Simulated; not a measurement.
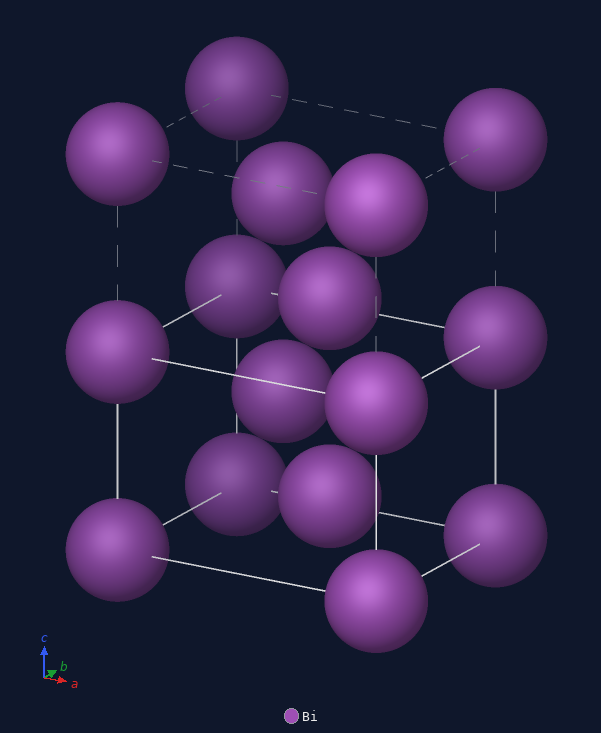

The figure gives a spheres-only picture of the atoms, viewed slightly off an axis. Shown are 1×1×2 repeats of the conventional unit cell, one of them outlined in solid lines.

Bi, space group R-3m (No. 166), a = 5.92 Å, b = 5.92 Å, c = 3.08 Å, α = 90.00°, β = 90.00°, γ = 120.00°.

Run with an electronic-structure code, DFT LDA, scalar-relativistic, plane waves, PAW and these settings: E_cut = 420 eV, k-points about 0.13 Å⁻¹ apart, Gaussian smearing of 0.15 eV, no spin polarisation.

What is the electronic character?

No gap: in this calculation bands cross the Fermi level.

Which way would the volume go on relaxing?

The computed pressure is -1.4 GPa (stretched: it would shrink). The stress isn't hydrostatic: its largest component is 4.0 GPa in size.

The cell started as a structure listed in the Materials Project. The cell was then strained or its atoms displaced on purpose. A calculation with the program used it as input.

Time and hardware: the LDA single point behind this took 4.3 s (wall time) on one thread (processor not recorded). The program was a development build.
